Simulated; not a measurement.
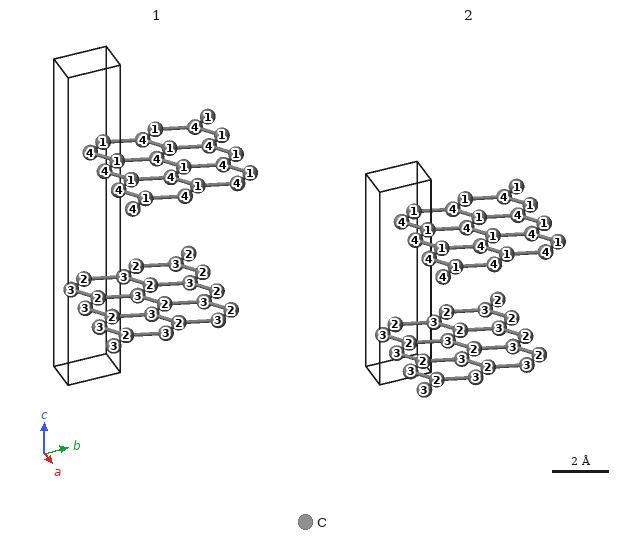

Two geometries of crystalline C (set up in Cmme), drawn at one scale. One is the start of a relaxation, the other its converged end. The picture is a ball-and-stick view of the cell of the calculation, repeated 4 × 3 × 1 with one cell outlined, seen slightly off an axis.

All numbers below come from DFT r2SCAN, scalar-relativistic, plane waves, PAW. (plane-wave cutoff 500 eV; k-point mesh 1 × 1 × 1; occupations gaussian; smearing width 0.1 eV; no spin polarisation; cell and atoms relaxed; force threshold 0.01 eV/Å; at most 60 steps)

### Which geometry has the lower energy?

Structure 1 is the relaxed one. Case: relaxed kmesh: [1, 1, 1] Gamma-centred. Over 17 accepted moves (23 points after the start) the energy falls by 93.1 meV per atom. Largest force component: 0.041 eV/Å at the start, 0.0006 eV/Å at the end. The pressure goes from 21.76 to −0.01 GPa. The line search rejected the trial steps at points 12, 13 of the run, counted from 0. At 4 points the geometry stayed and the basis and grid were re-selected for the new cell (energy shift of 4.8 meV per atom at most each time). The largest moves relative to the cell, 0.64 Å, are those of C1, C2, C3 and C4. C1 goes along −c. The volume changes by +66.5 %, with a = b 2.456 → 2.509 Å (+2.2 %), c 7.173 → 11.446 Å (+59.6 %). Some distances before and after: C1–C4 1.418 → 1.449 Å. The space group stays Cmme (No. 67).

Limits of the set-up: without a dispersion correction the spacing of layers or molecules that only dispersion holds together is unreliable.

The r2SCAN cell relaxation behind this (4 atoms in its input) took 52 s (wall time) on one thread of Intel Xeon at 2.5 GHz (Skylake/Cascade Lake), with a peak memory of 0.44 GiB. Launch command: `dft run input.yaml --threads 1 --pin off --max-ram 2560MiB --backend cpu --events-out ev --progress --plain --runs-dir out`. The host was shared, and the program was a development build.
